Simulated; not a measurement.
**MnSn2: densities and their changes**

Space group I4/mcm; spin-polarised. Net moment 4.6 μB in the 6-atom cell of the calculation; other magnetic orders weren't tried.

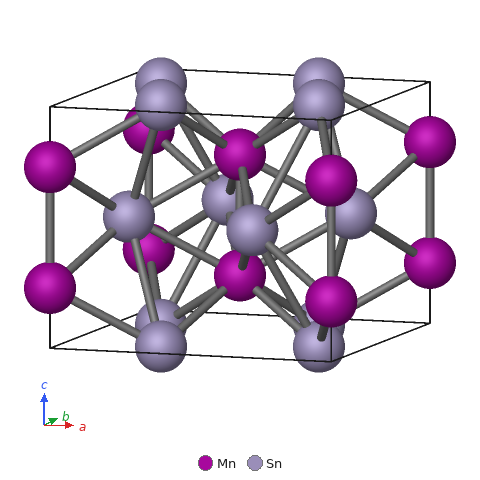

The conventional cell.

Input file:

```
crystal:
  lattice:
    - [-3.3295, 3.3295, 2.7235]
    - [3.3295, -3.3295, 2.7235]
    - [3.3295, 3.3295, -2.7235]
  atoms:
    - { symbol: Mn, position: [0.25, 0.25, 0.0], spin: 4.0 }
    - { symbol: Mn, position: [0.75, 0.75, 0.0], spin: 4.0 }
    - { symbol: Sn, position: [0.6623, 0.1623, 0.8246] }
    - { symbol: Sn, position: [0.1623, 0.3377, 0.5] }
    - { symbol: Sn, position: [0.3377, 0.8377, 0.1754] }
    - { symbol: Sn, position: [0.8377, 0.6623, 0.5] }
magnetization:
  spin_polarized: true
basis:
  ecutwfc: 420
  fft_grid_basis: typed
kpoints:
  mp_grid: { grid: [8, 8, 8] }
hamiltonian:
  xc: pbe
scf:
  occupations: { method: gaussian, width: 0.05 }
output:
  forces: true
  stress: true
  eigenvalues: true
  bader: true
  write_density: true
  volumetric_format: npy
  populations: true
  elf: true
```

Launched as:

```sh
dft run input.yaml --threads 2 --pin off --max-ram 4096MiB --backend cpu --events-out ev --progress --plain --runs-dir out
```

The picture shows the conventional cell (a = 6.66 Å, b = 6.66 Å, c = 5.45 Å, α = 90.00°, β = 90.00°, γ = 90.00°).

The calculation used DFT PBE, scalar-relativistic, plane waves, PAW.

Core electrons are frozen (PAW), so the maps are meaningful between the atoms, not at the nuclei.

### 1. Bonding charge

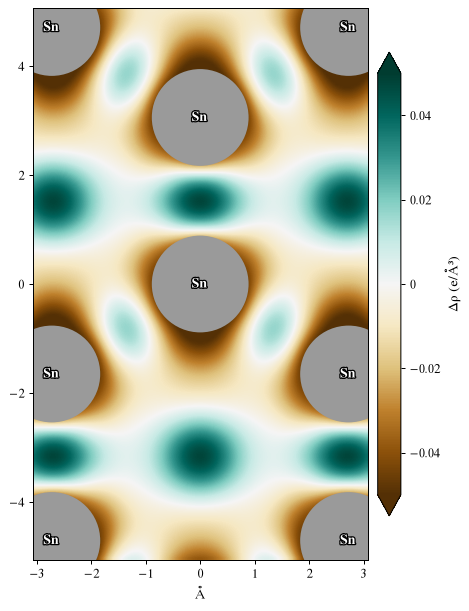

Deformation density (self-consistent density less superposed neutral spherical atoms): a map on the (110) plane of the conventional cell, with grey discs over the atomic cores. Cores are masked to 0.9 Å (Mn) and 0.9 Å (Sn).

What does the deformation density say about the bonding?

Answer. Mn–Mn (2.72 Å): Δρ is +0.05 e/Å³ at the midpoint (this contact isn't in the plane drawn). Mn–Sn (2.84 Å): Δρ is +0.03 e/Å³ at the midpoint (this contact isn't in the plane drawn). Sn–Sn (3.06 Å): Δρ is +0.05 e/Å³ at the midpoint. Over the whole cell, outside the masked cores, the largest gain, 0.05 e/Å³, lies 1.0 Å from a manganese nucleus, and the largest loss, 0.05 e/Å³, lies 1.0 Å from a tin nucleus. The rearranged charge, half the integral of |Δρ|, is about 0.16 e an atom. Bader charges: Mn +0.09 and Sn −0.04 e. Among metals such charges hang on how the charge between the atoms is shared out.

### 2. States by energy

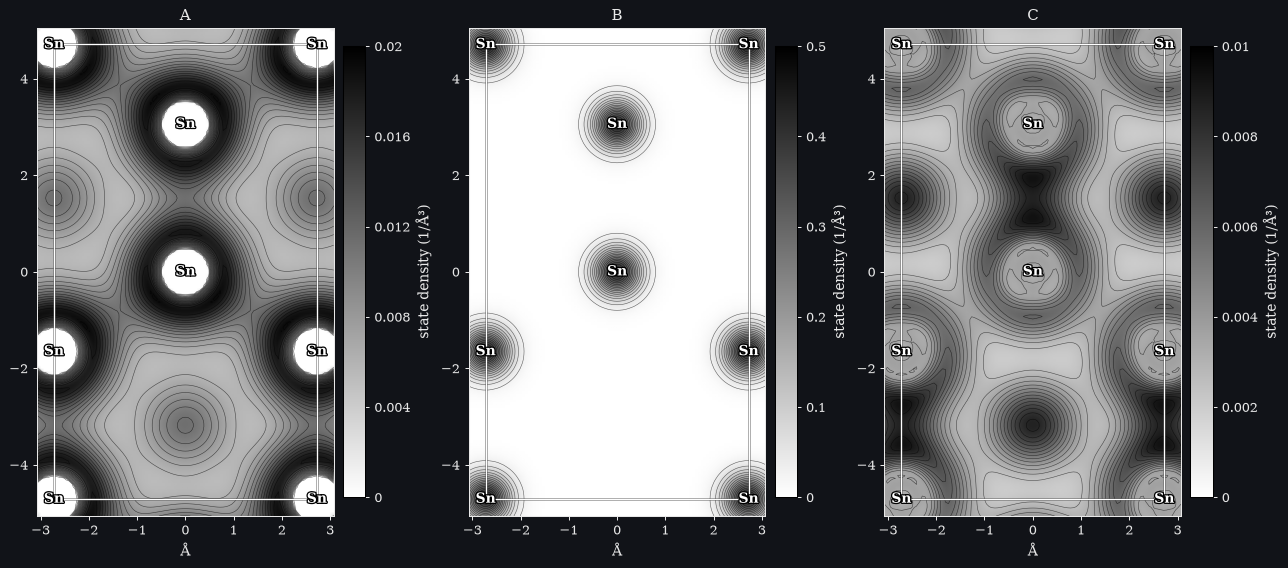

MnSn2: densities of the states in three energy windows, on the (110) plane of the conventional cell.

Match the panels to the energy ranges (zero at the Fermi level): −21.58 to −21.20 eV, −11.5 to −7.6 eV and 0.0 to +1.2 eV.

Answer. Panel A: −11.5 to −7.6 eV, the lower third of the occupied valence band, mainly Sn 5s (60 %), Sn 5p (30 %) and Mn 4s (10 %).
Panel B: −21.58 to −21.20 eV, a separate group of bands (semicore or deep states), mainly Sn 4d (over 95 %).
Panel C: 0.0 to +1.2 eV, the empty states just over the Fermi level, mainly Mn 3d (60 %), Sn 5p (30 %) and Sn 5s (10 %).
The characters are Löwdin shares on a minimal set of atomic orbitals. At the bottom of an sp band the diffuse p orbitals of such a set take a share of s-like charge between the atoms, so the p share there is overstated.

### 3. Taking out a sublattice

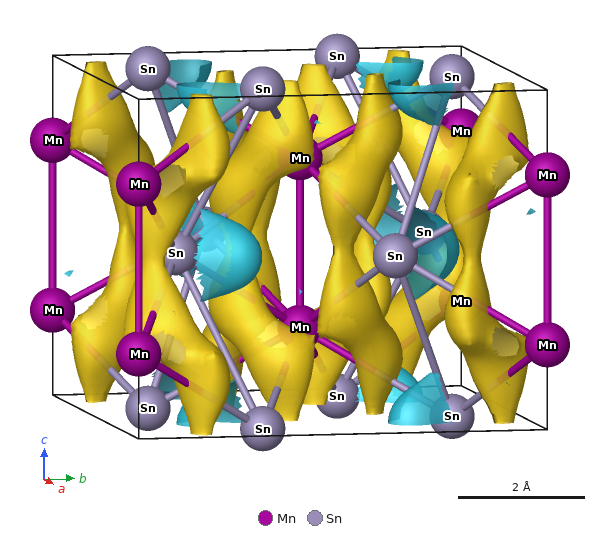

*Density of the crystal less the densities of its Sn sublattice and of the rest (Mn), each computed alone with the atoms in place (the rest with spin, the Sn sublattice without): yellow surfaces at +0.03 and cyan ones at −0.03 e/Å³, in the conventional cell seen slightly off an axis (the regions close to the nuclei are left out). Cores are masked to 0.9 Å (Mn) and 0.9 Å (Sn).*

Which way does charge flow, and where does it go?

Answer. Over the whole cell, outside the masked cores, the largest gain, 0.05 e/Å³, lies 1.4 Å from a manganese nucleus and 1.5 Å from a tin one, and the largest loss, 0.04 e/Å³, lies 1.0 Å from a tin nucleus. About 0.3 e is rearranged for each Sn atom. By Bader's partition Sn carries −0.04 e, so little net charge passes. Among metals such charges hang on how the charge between the atoms is shared out.

How much energy binds the Sn sublattice to the rest, with both frozen?

Answer. E(crystal) − E(Sn sublattice) − E(rest) is −1.6 eV for each Sn atom (negative: bound). The references are the frozen sublattices, not the elements, so this isn't a formation energy. A moment in a sublattice run without spin would make it less negative.

Run times: 62 s (base cell), 29 s (state densities), 17 s (the rest) and 18 s (sublattice Sn), on 2 threads of Arm Neoverse V1, on a shared host.
